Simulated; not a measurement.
Consider AlAs.

Input

```
crystal:
  lattice:
    - [0.0, 2.8304, 2.8304]
    - [2.8304, 0.0, 2.8304]
    - [2.8304, 2.8304, 0.0]
  atoms:
    - { symbol: Al, position: [0.0, 0.0, 0.0] }
    - { symbol: As, position: [0.75, 0.75, 0.75] }
basis:
  ecutwfc: 420
kpoints:
  mp_grid: { grid: [8, 8, 8] }
hamiltonian:
  xc: lda
scf:
  occupations: { method: gaussian, width: 0.02 }
output:
  forces: true
  stress: true
  eigenvalues: true
  write_density: true
  write_potential: true
  elf: true
  volumetric_format: npy
relax:
  adjacent_minimum: "off"
  f_tol: 0.005
  max_steps: 80
  cell: { stress_tol: 0.05 }
```

Command:

```sh
dft run input.yaml --threads 1 --pin off --max-ram 1228MiB --backend cpu --events-out ev --progress --plain --runs-dir out
```

Below, planes, directions and counts refer to the conventional cell (a = 5.63 Å, b = 5.63 Å, c = 5.63 Å, α = 90.00°, β = 90.00°, γ = 90.00°).

The fields are those of the relaxed geometry.

Space group F-43m.

Computed with DFT LDA, scalar-relativistic, plane waves, PAW.

> What will maps of the valence pseudo-density and electron localisation function show?

Al–As (2.44 Å): the density is about 0.48 e/Å³ at the midpoint; the ELF peaks at about 0.90 between the atoms, as expected for localised, covalent bonding.

> Metal or insulator at this level of theory?

It is gapped, with a Kohn–Sham gap of 1.3 eV on the k-point mesh, an upper bound to the gap of this method.

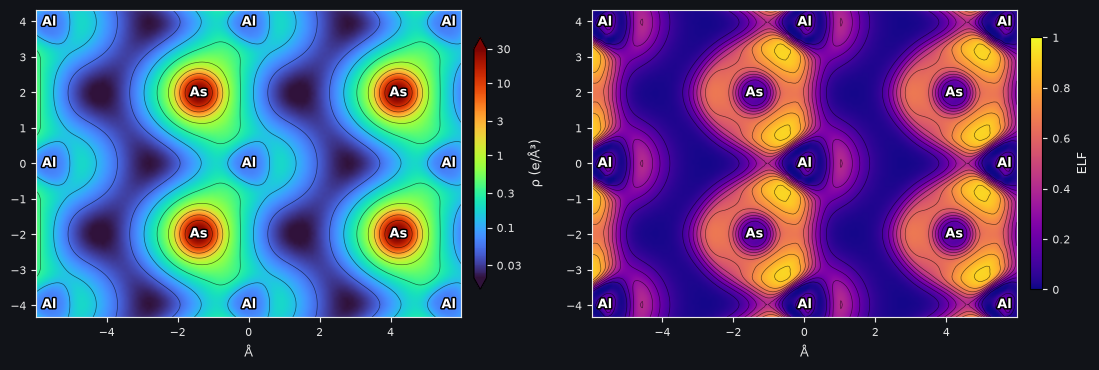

Computed valence pseudo-density and electron localisation function on the (110) plane of the conventional cell, in this order. 

Core electrons are frozen (PAW), and the valence fields are smoothed inside the atomic spheres.

Run time: a run of the LDA cell relaxation behind this (2 atoms in its input) took 14 s on one thread of Arm Neoverse N1. The host was shared, and the program was a development build.
